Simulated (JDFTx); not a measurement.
Pt: geometry relaxation (part 1 of 2)

Pt (P6₃/mmc, 2 atoms in the cell), computed with Kohn-Sham DFT of a periodic cell, PBE, PseudoDojo-SR-PBE-0.5-standard, no spin polarisation (JDFTx 1.7.0 (patched build)).

The structure derives from a Materials Project entry.

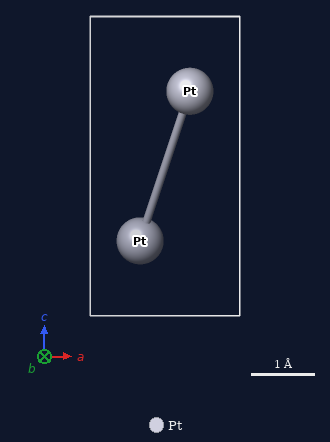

Figure 1. The structure as given in the input (ball-and-stick view of the cell of the calculation, along the b axis). An atom can appear more than once, as a periodic image. Near neighbours in the periodic cell (some may lie outside the picture): Pt has 12 Pt at 2.76 to 2.88 Å.

Results in brief:

- outcome: converged
- space group (tolerance 0.01 Å): P6₃/mmc (194)
- electrons treated: 36
- free energy: −6594.5699 eV
- Fermi energy: 22.434 eV
- gap on the k-point mesh: none (metallic)
- pressure: 0.02 GPa
- final volume: 31.28 Å³
- largest force (length of the vector) at the end: under 0.001 eV/Å
- final cell: a = 2.759 Å, b = 2.759 Å, c = 4.744 Å, α = 90.00°, β = 90.00°, γ = 120.00°
- hardware: 1 thread of Arm Neoverse V2, 24 GiB of memory available, shared host

Notes:

Points of doubt noted for this run: coarse mesh. Spin–orbit coupling is left out, which matters for Pt.

The input:
```
lattice \
    5.2169019355    -2.6084509678     0.0000000000 \
    0.0000000000     4.5179696052     0.0000000000 \
    0.0000000000     0.0000000000     9.0558208125
coords-type Cartesian
ion Pt    -0.0000000003     3.0119797369     2.2639552031 1
ion Pt     2.6084509680     1.5059898682     6.7918656094 1

ion-species pseudo/Pt.upf
elec-cutoff 42 336
elec-ex-corr gga-PBE
kpoint-folding 6 6 3
elec-smearing Fermi 0.0018374661
elec-n-bands 25
electronic-SCF nIterations 100 energyDiffThreshold 1e-09
electronic-minimize nIterations 30 energyDiffThreshold 1e-7
forces-output-coords Cartesian
lattice-minimize nIterations 40 energyDiffThreshold 1e-6

dump-name run.$VAR
dump End Ecomponents EigStats BandEigs Kpoints Forces Stress
```

Run as:
```bash
jdftx -c 1 -i Pt.in -o Pt.out
```

Output:
```
*************** JDFTx 1.7.0 (patched build) ***************

Input parsed successfully to the following command list (including defaults):
[... the input with its defaults ...]

---------- Setting up symmetries ----------

Found 24 point-group symmetries of the bravais lattice
Found 24 space-group symmetries with basis
Applied RMS atom displacement 3.06979e-10 bohrs to make symmetries exact.

---------- Initializing the Grid ----------
R =
[       5.2169     -2.60845            0  ]
[            0      4.51797            0  ]
[            0            0      9.05582  ]
unit cell volume = 213.444
G =
[    1.20439   0.695355         -0  ]
[          0    1.39071          0  ]
[          0         -0   0.693828  ]
Minimum fftbox size, Smin = [  44  44  76  ]
Chosen fftbox size, S = [  48  48  80  ]

---------- Initializing tighter grid for wavefunction operations ----------
R =
[       5.2169     -2.60845            0  ]
[            0      4.51797            0  ]
[            0            0      9.05582  ]
unit cell volume = 213.444
G =
[    1.20439   0.695355         -0  ]
[          0    1.39071          0  ]
[          0         -0   0.693828  ]
Minimum fftbox size, Smin = [  32  32  56  ]
Chosen fftbox size, S = [  32  32  56  ]

---------- Exchange Correlation functional ----------
Initalized PBE GGA exchange.
Initalized PBE GGA correlation.

---------- Setting up pseudopotentials ----------
Width of ionic core gaussian charges (only for fluid interactions / plotting) set to 0

Reading pseudopotential file 'pseudo/Pt.upf':
  'Pt' pseudopotential, 'PBE' functional
  Generated using ONCVPSP code by D. R. Hamann
  18 valence electrons, 4 orbitals, 8 projectors, 1001 radial grid points, with lMax = 3
    5S    l: 0   occupation:  2.0   eigenvalue: -3.741794
    5P    l: 1   occupation:  6.0   eigenvalue: -2.058655
    5D    l: 2   occupation:  9.0   eigenvalue: -0.225689
    6S    l: 0   occupation:  1.0   eigenvalue: -0.207978
  Core radius for overlap checks: 1.88 bohrs.

Initialized 1 species with 2 total atoms.

Folded 1 k-points by 6x6x3 to 108 k-points.

---------- Setting up k-points, bands, fillings ----------
Reduced to 14 k-points under symmetry.
Computing the number of bands and number of electrons
Calculating initial fillings.
nElectrons:  36.000000   nBands: 25   nStates: 14

----- Setting up reduced wavefunction bases (one per k-point) -----
average nbasis = 2776.676 , ideal nbasis = 2774.928

---------- Setting up ewald sum ----------
Optimum gaussian width for ewald sums = 2.124058 bohr.
Real space sum over 1521 unit cells with max indices [  6  6  4  ]
Reciprocal space sum over 2057 terms with max indices [  5  5  8  ]

---------- Allocating electronic variables ----------
Initializing wave functions:  linear combination of atomic orbitals
Note: number of bands (25) exceeds available atomic orbitals (20)
Pt pseudo-atom occupations:   s ( 2 0 )  p ( 6 )  d ( 10 )
	FillingsUpdate:  mu: +0.765427610  nElectrons: 36.000000
LCAOMinimize: Iter:   0  F: -242.2032787988920575  |grad|_K:  5.386e-03  alpha:  1.000e+00
	FillingsUpdate:  mu: +0.823602812  nElectrons: 36.000000
LCAOMinimize: Iter:   1  F: -242.2847803501462920  |grad|_K:  3.226e-05  alpha:  6.361e-01  linmin: -2.038e-02  cgtest:  1.825e-01
LCAOMinimize: Encountered beta<0, resetting CG.
	FillingsUpdate:  mu: +0.823684609  nElectrons: 36.000000
LCAOMinimize: Iter:   2  F: -242.2847843976167610  |grad|_K:  4.716e-06  alpha:  8.921e-01  linmin:  1.146e-02  cgtest: -6.406e-02
	FillingsUpdate:  mu: +0.823655697  nElectrons: 36.000000
LCAOMinimize: Iter:   3  F: -242.2847844711762377  |grad|_K:  5.802e-07  alpha:  7.672e-01  linmin:  7.552e-05  cgtest:  1.160e-01
	FillingsUpdate:  mu: +0.823659633  nElectrons: 36.000000
LCAOMinimize: Iter:   4  F: -242.2847844722956552  |grad|_K:  7.921e-08  alpha:  7.601e-01  linmin:  5.616e-03  cgtest: -3.365e-02
LCAOMinimize: Converged (|Delta F|<1.000000e-06 for 2 iters).

--------- Lattice Minimization ---------

-------- Electronic minimization -----------
Will mix electronic density at each iteration.
	FillingsUpdate:  mu: +0.823659633  nElectrons: 36.000000
	FillingsUpdate:  mu: +0.821887875  nElectrons: 36.000000
SCF: Cycle:  0   F: -242.343246633113921   dF: -5.846e-02   |Residual|: 5.528e-02   |deigs|: 1.551e-01
	FillingsUpdate:  mu: +0.813698540  nElectrons: 36.000000
SCF: Cycle:  1   F: -242.345739342704775   dF: -2.493e-03   |Residual|: 2.058e-02   |deigs|: 9.640e-03
	FillingsUpdate:  mu: +0.811828087  nElectrons: 36.000000
SCF: Cycle:  2   F: -242.345814029740495   dF: -7.469e-05   |Residual|: 7.808e-03   |deigs|: 1.810e-03
	FillingsUpdate:  mu: +0.811867714  nElectrons: 36.000000
SCF: Cycle:  3   F: -242.345818288969525   dF: -4.259e-06   |Residual|: 1.070e-03   |deigs|: 3.796e-04
	FillingsUpdate:  mu: +0.811631691  nElectrons: 36.000000
SCF: Cycle:  4   F: -242.345818732704942   dF: -4.437e-07   |Residual|: 6.503e-04   |deigs|: 3.086e-04
	FillingsUpdate:  mu: +0.811766234  nElectrons: 36.000000
SCF: Cycle:  5   F: -242.345819151870217   dF: -4.192e-07   |Residual|: 8.677e-05   |deigs|: 1.725e-04
	FillingsUpdate:  mu: +0.811754760  nElectrons: 36.000000
SCF: Cycle:  6   F: -242.345819177275615   dF: -2.541e-08   |Residual|: 4.964e-05   |deigs|: 7.247e-05
	FillingsUpdate:  mu: +0.811747833  nElectrons: 36.000000
SCF: Cycle:  7   F: -242.345819183830230   dF: -6.555e-09   |Residual|: 1.211e-05   |deigs|: 5.675e-05
	FillingsUpdate:  mu: +0.811746388  nElectrons: 36.000000
SCF: Cycle:  8   F: -242.345819185819636   dF: -1.989e-09   |Residual|: 1.222e-05   |deigs|: 5.445e-05
	FillingsUpdate:  mu: +0.811748121  nElectrons: 36.000000
SCF: Cycle:  9   F: -242.345819186719865   dF: -9.002e-10   |Residual|: 1.707e-06   |deigs|: 5.824e-05
	FillingsUpdate:  mu: +0.811748484  nElectrons: 36.000000
SCF: Cycle: 10   F: -242.345819187030912   dF: -3.110e-10   |Residual|: 3.493e-06   |deigs|: 5.584e-05
SCF: Converged (|Delta E|<1.000000e-09 for 2 iters).

Setting wave functions to eigenvectors of Hamiltonian
# Lattice vectors:
R =
[       5.2169     -2.60845            0  ]
[            0      4.51797            0  ]
[            0            0      9.05582  ]
unit cell volume = 213.444

# Strain tensor in Cartesian coordinates:
[            0            0            0  ]
[            0            0            0  ]
[            0            0            0  ]

# Stress tensor in Cartesian coordinates [Eh/a0^3]:
[  5.61308e-05            0            0  ]
[            0  5.61308e-05            0  ]
[            0            0   0.00013808  ]

# Ionic positions in cartesian coordinates:
ion Pt  -0.000000000033334   3.011979736750000   2.263955203125001 1
ion Pt   2.608450967733333   1.505989868350000   6.791865609375000 1

# Forces in Cartesian coordinates:
force Pt  -0.000000000000000  -0.000000000000000   0.000000000000000 1
force Pt   0.000000000000000   0.000000000000000   0.000000000000000 1

# Energy components:
   Eewald =     -197.1744743492509429
       EH =       39.6935004708116992
     Eloc =     -146.7073713685481096
      Enl =       15.9719743372299554
      Exc =      -47.5347885600563131
 Exc_core =       18.8414053648824940
       KE =       74.5646885512475990
-------------------------------------
     Etot =     -242.3450655536836109
       TS =        0.0007536333473100
-------------------------------------
        F =     -242.3458191870309122

LatticeMinimize: Iter:   0  F: -242.345819187030912  |grad|_K:  5.688e-03

#--- Lowdin population analysis ---
# oxidation-state Pt +0.130 +0.130

-------- Electronic minimization -----------
Will mix electronic density at each iteration.
	FillingsUpdate:  mu: +0.811748484  nElectrons: 36.000000
	FillingsUpdate:  mu: +0.813470725  nElectrons: 36.000000
SCF: Cycle:  0   F: -242.345849521768685   dF: -9.083e-07   |Residual|: 3.433e-04   |deigs|: 5.350e-05
	FillingsUpdate:  mu: +0.813415800  nElectrons: 36.000000
SCF: Cycle:  1   F: -242.345849640332489   dF: -1.186e-07   |Residual|: 9.864e-05   |deigs|: 7.582e-05
	FillingsUpdate:  mu: +0.813400950  nElectrons: 36.000000
SCF: Cycle:  2   F: -242.345849649662966   dF: -9.330e-09   |Residual|: 3.095e-05   |deigs|: 3.670e-05
	FillingsUpdate:  mu: +0.813407339  nElectrons: 36.000000
SCF: Cycle:  3   F: -242.345849650855769   dF: -1.193e-09   |Residual|: 1.145e-05   |deigs|: 3.515e-05
	FillingsUpdate:  mu: +0.813405479  nElectrons: 36.000000
SCF: Cycle:  4   F: -242.345849651111678   dF: -2.559e-10   |Residual|: 2.193e-06   |deigs|: 3.301e-05
	FillingsUpdate:  mu: +0.813405281  nElectrons: 36.000000
SCF: Cycle:  5   F: -242.345849651147347   dF: -3.567e-11   |Residual|: 1.533e-06   |deigs|: 2.877e-05
SCF: Converged (|Delta E|<1.000000e-09 for 2 iters).

Setting wave functions to eigenvectors of Hamiltonian
# Lattice vectors:
R =
[      5.21515     -2.60758            0  ]
[  1.93673e-14      4.51645            0  ]
[            0            0      9.04835  ]
unit cell volume = 213.125

# Strain tensor in Cartesian coordinates:
[ -0.000335451            0            0  ]
[            0 -0.000335451            0  ]
[            0            0 -0.000825197  ]

# Stress tensor in Cartesian coordinates [Eh/a0^3]:
[  4.56944e-05            0            0  ]
[            0  4.56944e-05            0  ]
[            0            0    0.0001249  ]

# Ionic positions in cartesian coordinates:
ion Pt  -0.000000000033311   3.010969365136098   2.262086995006550 1
ion Pt   2.607575960248430   1.505484682543067   6.786260985019648 1

# Forces in Cartesian coordinates:
force Pt   0.000000000000000  -0.000000000000000  -0.000000000000000 1
force Pt  -0.000000000000000   0.000000000000000   0.000000000000000 1

# Energy components:
   Eewald =     -197.2746494233149690
       EH =       39.6441161776662980
     Eloc =     -146.5600744159838484
      Enl =       15.9724466628345905
      Exc =      -47.5363249515878081
 Exc_core =       18.8414053816422005
       KE =       74.5679845679794653
-------------------------------------
     Etot =     -242.3450960007640447
       TS =        0.0007536503832911
-------------------------------------
        F =     -242.3458496511473470

LatticeMinimize: Iter:   1  F: -242.345849651147347  |grad|_K:  5.015e-03  alpha:  1.000e+00  linmin: -9.990e-01

#--- Lowdin population analysis ---
# oxidation-state Pt +0.130 +0.130

-------- Electronic minimization -----------
Will mix electronic density at each iteration.
	FillingsUpdate:  mu: +0.813405281  nElectrons: 36.000000
	FillingsUpdate:  mu: +0.824443133  nElectrons: 36.000000
SCF: Cycle:  0   F: -242.345948463770441   dF: -4.009e-05   |Residual|: 2.454e-03   |deigs|: 1.175e-04
	FillingsUpdate:  mu: +0.824064313  nElectrons: 36.000000
SCF: Cycle:  1   F: -242.345953405533578   dF: -4.942e-06   |Residual|: 6.038e-04   |deigs|: 4.176e-04
	FillingsUpdate:  mu: +0.824004511  nElectrons: 36.000000
SCF: Cycle:  2   F: -242.345953624066084   dF: -2.185e-07   |Residual|: 1.935e-04   |deigs|: 6.973e-05
	FillingsUpdate:  mu: +0.824022327  nElectrons: 36.000000
SCF: Cycle:  3   F: -242.345953647871937   dF: -2.381e-08   |Residual|: 4.331e-05   |deigs|: 2.106e-05
	FillingsUpdate:  mu: +0.824021729  nElectrons: 36.000000
SCF: Cycle:  4   F: -242.345953652284066   dF: -4.412e-09   |Residual|: 1.482e-05   |deigs|: 5.904e-06
	FillingsUpdate:  mu: +0.824021569  nElectrons: 36.000000
SCF: Cycle:  5   F: -242.345953653359146   dF: -1.075e-09   |Residual|: 3.607e-06   |deigs|: 5.071e-06
	FillingsUpdate:  mu: +0.824022184  nElectrons: 36.000000
SCF: Cycle:  6   F: -242.345953653675565   dF: -3.164e-10   |Residual|: 1.427e-06   |deigs|: 4.697e-06
	FillingsUpdate:  mu: +0.824022237  nElectrons: 36.000000
SCF: Cycle:  7   F: -242.345953653771971   dF: -9.641e-11   |Residual|: 1.032e-06   |deigs|: 4.127e-06
SCF: Converged (|Delta E|<1.000000e-09 for 2 iters).

Setting wave functions to eigenvectors of Hamiltonian
# Lattice vectors:
R =
[      5.20484     -2.60242            0  ]
[  1.33331e-13      4.50753            0  ]
[            0            0      8.99819  ]
unit cell volume = 211.106

# Strain tensor in Cartesian coordinates:
[  -0.00231134  2.53846e-14            0  ]
[  2.55575e-14  -0.00231134            0  ]
[            0            0  -0.00636433  ]

# Stress tensor in Cartesian coordinates [Eh/a0^3]:
[  -2.2275e-05            0            0  ]
[            0  -2.2275e-05            0  ]
[            0            0   3.3548e-05  ]

# Ionic positions in cartesian coordinates:
ion Pt  -0.000000000033180   3.005018033373307   2.249546633893497 1
ion Pt   2.602421955755501   1.502509016661778   6.748639901680489 1

# Forces in Cartesian coordinates:
force Pt  -0.000000000000000   0.000000000000000  -0.000000000000000 1
force Pt  -0.000000000000000  -0.000000000000000   0.000000000000000 1

# Energy components:
   Eewald =     -197.9140350518502203
       EH =       39.3292284039417979
     Eloc =     -145.6202466950991266
      Enl =       15.9754665318717866
      Exc =      -47.5461286491747117
 Exc_core =       18.8414055187907401
       KE =       74.5891103302427467
-------------------------------------
     Etot =     -242.3451996112769393
       TS =        0.0007540424950353
-------------------------------------
        F =     -242.3459536537719714

LatticeMinimize: Iter:   2  F: -242.345953653771971  |grad|_K:  1.626e-03  alpha:  1.000e+00  linmin: -3.427e-01

#--- Lowdin population analysis ---
# oxidation-state Pt +0.131 +0.131
```
